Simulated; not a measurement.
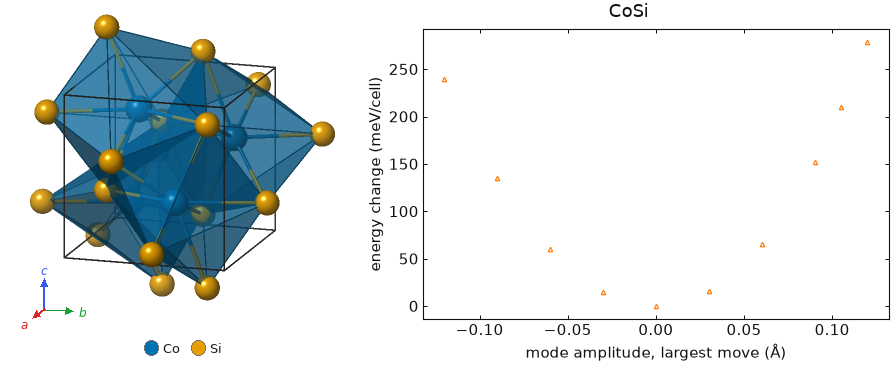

The figure shows the energy change against mode amplitude for CoSi, space group P2_13 (No. 198). The cell is drawn beside the plot.

Structure:
```yaml
crystal:
  lattice:
    - [4.38583, 0.00000, 0.00000]
    - [0.00000, 4.38583, 0.00000]
    - [0.00000, 0.00000, 4.38583]
  atoms:
    - { symbol: Co, position: [0.14564, 0.14564, 0.14564] }
    - { symbol: Co, position: [0.35436, 0.85436, 0.64564] }
    - { symbol: Co, position: [0.64564, 0.35436, 0.85436] }
    - { symbol: Co, position: [0.85436, 0.64564, 0.35436] }
    - { symbol: Si, position: [0.84333, 0.84333, 0.84333] }
    - { symbol: Si, position: [0.65667, 0.15667, 0.34333] }
    - { symbol: Si, position: [0.34333, 0.65667, 0.15667] }
    - { symbol: Si, position: [0.15667, 0.34333, 0.65667] }
```

Displacement pattern for amplitude 1 (x, y, z for each atom, in the order of the cell):
| atom | x | y | z |
| --- | --- | --- | --- |
| Co1 | 0.58 | 0.58 | 0.58 |
| Co2 | −0.58 | −0.58 | 0.58 |
| Co3 | 0.58 | −0.58 | −0.58 |
| Co4 | −0.58 | 0.58 | −0.58 |
| Si5 | 0.04 | 0.04 | 0.04 |
| Si6 | −0.04 | −0.04 | 0.04 |
| Si7 | 0.04 | −0.04 | −0.04 |
| Si8 | −0.04 | 0.04 | −0.04 |

Calculation: a normal mode of the cell frozen into a crystal at growing amplitude, by plane-wave density functional theory with PAW datasets, free energies less that of the undisturbed cell, pressure positive in compression; scalar-relativistic. Level: PBEsol, no spin polarisation.

wave cutoff 420 eV; k mesh 10×10×10; occupations Gaussian; smearing width 0.15 eV; k shift (0, 0, 0) (mesh steps); start relaxed.

From this curve and the settings, what does the calculation give for the force along the mode and pressure at the same points?

The force along the mode falls from 3.99 eV/Å at mode amplitude −0.120 Å to −4.92 eV/Å at 0.120 Å, and changes sign near 0.000 Å. The pressure goes from 4.171 GPa at mode amplitude −0.120 Å to 0.371 GPa at 0.120 Å, not monotonically, with a low of −0.434 GPa at 0.060 Å, and changes sign near −0.001 Å and 0.102 Å.

```tsv
mode amplitude, largest move (Å)	force along the mode (eV/Å)	pressure (GPa)
-0.120	3.99	4.171
-0.090	2.98	2.733
-0.060	1.99	1.549
-0.030	1.01	0.630
0.000	-0.01	-0.014
0.030	-1.09	-0.372
0.060	-2.25	-0.434
0.090	-3.53	-0.190
0.105	-4.21	0.051
0.120	-4.92	0.371
```

Caveats: no spin polarisation, a magnetic state may lie lower.

Timing: 10 of the runs behind this (PBEsol single point; inputs of 8 atoms) took 15 to 22 s of wall time each (median 17 s), on 2 threads of Arm Neoverse V2. Launch command: `dft run input.yaml --threads 2 --pin off --max-ram 5120MiB --backend cpu --events-out ev --progress --plain --runs-dir out`. The hosts were shared with other jobs. The program was a development build.
